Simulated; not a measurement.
# Dielectric-response calculation, with input and output: CsSnBr$_{3}$

CsSnBr$_{3}$ (Pm-3m, 5 atoms in the cell), computed with DFT, PBE, plane waves, PAW, no spin polarisation.

The structure derives from a Materials Project entry. The geometry comes from this level: r2SCAN.

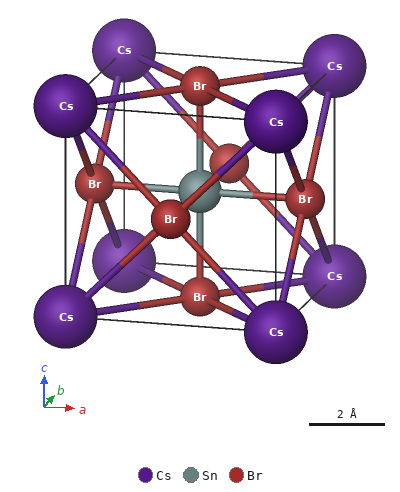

Figure 1. The structure (ball-and-stick view of the cell of the calculation, seen slightly off an axis). An atom can appear more than once, as a periodic image.

## The input
```yaml
crystal:
  lattice:
    - [5.8410914021, 0.0, 0.0]
    - [0.0, 5.8410914021, 0.0]
    - [0.0, 0.0, 5.8410914021]
  atoms:
    - { symbol: Cs, position: [0.0, 0.0, 0.0] }
    - { symbol: Sn, position: [0.5, 0.5, 0.5] }
    - { symbol: Br, position: [0.5, 0.0, 0.5] }
    - { symbol: Br, position: [0.5, 0.5, 0.0] }
    - { symbol: Br, position: [0.0, 0.5, 0.5] }
kpoints:
  mp_grid: { grid: [4, 4, 4] }
hamiltonian:
  xc: pbe
scf:
  occupations: { method: fixed }
dielectric: {}
```

Hardware: 4 threads of Arm Neoverse V1, 24 GiB of memory available, shared host.

Command:
```bash
dft run input.yaml --threads 4 --pin off --max-ram 5529MiB --backend cpu --events-out ev --progress --plain --runs-dir out
```

## The program's output
```
Engine: dft, aarch64-unknown-linux-gnu
Pseudopotentials: kind: paw
Pseudopotential: Cs, paw, valence charge 9, recommended cutoff 420 eV (normal), Cs.paw
Pseudopotential: Sn, paw, valence charge 14, recommended cutoff 420 eV (normal), Sn.paw
Pseudopotential: Br, paw, valence charge 7, recommended cutoff 420 eV (normal), Br.paw
Functional definition: PBE
  parameter kappa = 0.804
  parameter beta = 0.06672455060314922
  exchange = pbe_x(kappa = kappa, mu = beta*pi^2/3)
  correlation = pbe_c(beta = beta)
Crystal: 5 atoms, lattice volume = 199.288 Å³
Basis set: ecut = 420 eV, 3887 PW (Γ), exchange–correlation on 80×80×80 points (8 copies of the dense FFT grid, shifted against one another)
Bands: 27, of which v1, the nominal top of the filled ones, is band 22 counted from 1 (21 counted from 0)
Symmetry: 48 space group operations
k-points: 18 of 64 (irreducible under 8 space group operations, time reversal used)
Non-local potential: Cs, projectors of the file, l = 0: 3, l = 1: 2, l = 2: 2, l = 3: 2
Non-local potential: Sn, projectors of the file, l = 0: 2, l = 1: 2, l = 2: 2, l = 3: 2
Non-local potential: Br, projectors of the file, l = 0: 2, l = 1: 2, l = 2: 2
PAW form: soft (Blöchl's): semilocal exchange-correlation on the pseudo side does not see the compensation charge
PAW one-centre angular grid: Cs, 194 points (default); XC on 64 Gauss nodes
PAW one-centre angular grid: Sn, 590 points (default); XC on 64 Gauss nodes
PAW one-centre angular grid: Br, 110 points (default); XC on 64 Gauss nodes
Initial density: superposition of atomic densities (neutral atoms: chi_scale 0, normalization atom), corrected by the library's trained network
Initial wavefunctions: pseudopotential atomic-orbital guess
Functional: x = pbe(κ = 0.804, μ = 0.2195149727645171), c = pbe(β = 0.06672455060314922)
SCF iter   1: F=—  HF=-20050.678152 eV  |F-HF|=—  |Δ(HF+E_count)|=         —  Δρ=1.30e-3  dr2=8.22e-3  ethr=1.77e-3  ⟨swp⟩=5.6  Hψ=2048  notcnv=0  defer=46
preconditioner: auto → Resta (q_TF=auto, 2.121 Å⁻¹)  ε∞=3.7  [insulator: Δε(μ)=0.523 eV  Ē_g=8.232 eV  n_scr=26 (ndim 8)  ℏωp=13.4 eV  f_vac=0.047  ε∞_Penn≈3.7]
SCF iter   2: F=—  HF=-20050.677259 eV  |F-HF|=—  |Δ(HF+E_count)|=   8.93e-4  Δρ=6.87e-4  dr2=2.40e-3  ethr=1.87e-5  ⟨swp⟩=3.0  Hψ=942  notcnv=0  defer=52
SCF iter   3: F=—  HF=-20050.676644 eV  |F-HF|=—  |Δ(HF+E_count)|=   6.15e-4  Δρ=1.63e-4  dr2=1.59e-4  ethr=5.45e-6  ⟨swp⟩=3.3  Hψ=804  notcnv=0  defer=52
SCF iter   4: F=—  HF=-20050.676604 eV  |F-HF|=—  |Δ(HF+E_count)|=   4.02e-5  Δρ=6.65e-5  dr2=2.54e-5  ethr=3.61e-7  ⟨swp⟩=2.3  Hψ=768  notcnv=0  defer=52
SCF iter   5: F=—  HF=-20050.676601 eV  |F-HF|=—  |Δ(HF+E_count)|=   2.60e-6  Δρ=2.18e-5  dr2=2.07e-6  ethr=5.76e-8  ⟨swp⟩=2.4  Hψ=788  notcnv=0  defer=41
SCF iter   6: F=—  HF=-20050.676602 eV  |F-HF|=—  |Δ(HF+E_count)|=   9.82e-7  Δρ=5.75e-6  dr2=7.81e-8  ethr=4.70e-9  ⟨swp⟩=2.0  Hψ=843  notcnv=0  defer=31
SCF iter   7: F=—  HF=-20050.676602 eV  |F-HF|=—  |Δ(HF+E_count)|=   8.36e-8  Δρ=1.11e-6  dr2=2.05e-9  ethr=1.77e-10  ⟨swp⟩=2.0  Hψ=836  notcnv=0  defer=31
SCF iter   8: F=-20050.676602 eV  HF=-20050.676602 eV  |F-HF|=2.76e-10  |Δ(HF+E_count)|=   4.51e-9  Δρ=1.63e-7  dr2=7.31e-11  ethr=1.00e-12  ⟨swp⟩=10.8  Hψ=2736  notcnv=0
SCF 1 converged in 8 iterations: F = -20050.676602 eV  dr2 = 7.31e-11
  greatest PAW one-centre occupation: 0.993 electrons in one spin orbital (limit 2), on the Sn atom at site 1 (counted from 0), in its partial waves of l = 2
NSCF: frozen V_eff on 2 k-points
DFPT response loops at Γ: preconditioner auto → Resta (q_TF=auto, 2.121 Å⁻¹)  ε∞=10.9 (no band partly filled); β = 1.00, the filter's whole step (`scf.mixing.beta` (0.50) is not read by the response loops at its default; to damp them type it under 1.00, their step now; it binds the ground state too); Broyden in place of MSR1
── the response to a field inside a basis, on 8×8×8 k-points: an SCF that follows is theirs, and a resumed run solves both again ──
Bands: 23, of which v1, the nominal top of the filled ones, is band 22 counted from 1 (21 counted from 0)
k-points: 20
Initial density: handed on by an earlier stage of this run
Initial wavefunctions: pseudopotential atomic-orbital guess (no wavefunctions were taken with the density)
Eigensolver: Dense (20 Hₖ)
SCF iter   1: F=—  HF=-20050.721234 eV  |F-HF|=—  |Δ(HF+E_count)|=         —  Δρ=7.41e-4  dr2=1.21e-3  ethr=1.00e-1
preconditioner: auto → Resta (q_TF=auto, 2.121 Å⁻¹)  ε∞=5.0  [insulator: Δε(μ)=0.588 eV  Ē_g=6.747 eV  n_scr=26 (ndim 8)  ℏωp=13.4 eV  f_vac=0.045  ε∞_Penn≈5.0]
SCF iter   2: F=—  HF=-20050.720993 eV  |F-HF|=—  |Δ(HF+E_count)|=   2.41e-4  Δρ=3.65e-4  dr2=2.69e-4  ethr=2.74e-6
SCF iter   3: F=—  HF=-20050.720947 eV  |F-HF|=—  |Δ(HF+E_count)|=   4.56e-5  Δρ=5.73e-5  dr2=1.20e-5  ethr=6.12e-7
SCF iter   4: F=—  HF=-20050.720947 eV  |F-HF|=—  |Δ(HF+E_count)|=   5.34e-7  Δρ=1.12e-5  dr2=9.05e-7  ethr=2.73e-8
SCF iter   5: F=-20050.720947 eV  HF=-20050.720947 eV  |F-HF|=2.43e-9  |Δ(HF+E_count)|=   1.03e-7  Δρ=3.45e-6  dr2=5.58e-8  ethr=2.06e-9
SCF 1 converged in 5 iterations: F = -20050.720947 eV  dr2 = 5.58e-8
DFPT response loops at Γ: preconditioner auto → Resta (q_TF=auto, 2.121 Å⁻¹)  ε∞=10.0 (no band partly filled); β = 1.00, the filter's whole step (`scf.mixing.beta` (0.50) is not read by the response loops at its default; to damp them type it under 1.00, their step now; it binds the ground state too); Broyden in place of MSR1
SCF converged after 8 iterations
Free energy (F): -20050.676602 eV
Harris-Foulkes:  -20050.676602 eV  (|F-HF|=2.76e-10)
Internal energy: -20050.676602 eV  (E = F + TS)
E sigma→0 (E₀):  -20050.676602 eV
Fermi energy:    4.525779 eV
--- Per-component energies (eV) ---
  E_band       = -289.137982
  E_kinetic    = 726.586969
  E_local      = -2536.221866  (includes V_loc(G=0)·N_el)
  E_nonlocal   = 207.857135
  E_hartree    = 1124.658997
  E_xc         = -1351.459068
  E_vxc        = -533.886399  (∫ρ·V_xc dr)
  E_paw        = -15938.104873  (= ΣΔE_a)
  E_vpaw       = -402.791786  (= ΣTr[D̂ρ^β])
  E_aug_tail   = -0.000002  (compensation charges beyond the density's cutoff)
  E_ewald      = -2283.993894
  E_smearing   = -0.000000  (= −TS)
  E_closure    = -0.000000  (closes the sum)
  Σ components = -20050.676602   (vs F -20050.676602, Δ=0.00e0)
--- Band table (eV; the first three rows and the last of 18) ---
  k-point 0: bands = ["-17.7267", "-17.6921", "-17.6921", "-17.6659", "-17.6659", "-17.6659", "-11.0826", "-10.5606", "-10.5606", "-4.5275", "-4.5275", "-4.5275", "-1.7418", "-0.6925", "-0.6925", "-0.6925", "1.5340", "1.5340", "1.5340", "1.6646", "1.6646", "1.6646", "6.7769", "7.8194", "7.8194", "8.4679", "8.4679"]
  k-point 1: bands = ["-17.7261", "-17.6921", "-17.6892", "-17.6660", "-17.6660", "-17.6659", "-11.0251", "-10.6338", "-10.5596", "-4.5207", "-4.5207", "-4.5207", "-2.4673", "-0.6472", "-0.6472", "0.4135", "1.4545", "1.4545", "1.4656", "1.5987", "1.5987", "1.7694", "7.3467", "7.7464", "8.2065", "8.2716", "8.6889"]
  k-point 2: bands = ["-17.7255", "-17.6921", "-17.6862", "-17.6661", "-17.6661", "-17.6659", "-10.9296", "-10.7450", "-10.5586", "-4.5142", "-4.5139", "-4.5139", "-2.8368", "-0.5983", "-0.5983", "0.8620", "1.3593", "1.3593", "1.4004", "1.5482", "1.5482", "2.5409", "6.0096", "8.2102", "8.8446", "8.8595", "8.8718"]
  k-point 17: bands = ["-17.7237", "-17.6833", "-17.6833", "-17.6663", "-17.6663", "-17.6663", "-10.7416", "-10.7416", "-10.7416", "-4.5648", "-4.5648", "-4.5648", "-4.2507", "0.7746", "0.7746", "0.7746", "1.2404", "1.2404", "2.0304", "2.0304", "2.0304", "4.5258", "5.0281", "5.0281", "5.0281", "8.2630", "8.8738"]
--- Dielectric response (ions clamped): 3 representative field directions + reference, inside a basis on a mesh of 512 k-points (Σ response iterations 18) ---
  ε∞ (high-frequency dielectric tensor):
        6.784430     0.000000     0.000000
        0.000000     6.784430     0.000000
        0.000000     0.000000     6.784430
  Born effective charges Z* (e; rows j = field, columns β = displacement):
    site 0:
         1.33296    0.00000   -0.00000
        -0.00000    1.33296    0.00000
        -0.00000    0.00000    1.33296
    site 1:
         5.00242   -0.00000    0.00000
        -0.00000    5.00242    0.00000
        -0.00000    0.00000    5.00242
    site 2:
        -0.61360    0.00000    0.00000
        -0.00000   -5.10819    0.00000
         0.00000    0.00000   -0.61360
    site 3:
        -0.61360   -0.00000   -0.00000
         0.00000   -0.61360    0.00000
        -0.00000    0.00000   -5.10819
    site 4:
        -5.10819    0.00000   -0.00000
         0.00000   -0.61360    0.00000
        -0.00000    0.00000   -0.61360
  Z* charge neutrality: 1.066e-3 e pre-enforcement
  solved inside a basis spanned on kpoints, on 8×8×8 k-points transformed towards the longest dipole: ε∞ is read to err by 2.6e-2, Z* by 3.0e-2 e (field_mesh: kpoints solves on kpoints); Z* is corrected for what the basis lacks
```

## Summary

- outcome: converged
- space group (tolerance 0.01 Å): Pm-3m (221)
- electrons treated: 44
- free energy: −20050.6766 eV
- Fermi energy: 4.526 eV
- gap on the k-point mesh: 0.50 eV
- ε∞ (xx, yy, zz): 6.78, 6.78, 6.78
- Born charges (mean of the diagonal): Sn2 (5.00 e); all 3 Br atoms (−2.11 e); Cs1 (1.33 e)
- wall time: 29 s (CPU time 1.8 min)
- peak memory: 0.89 GiB
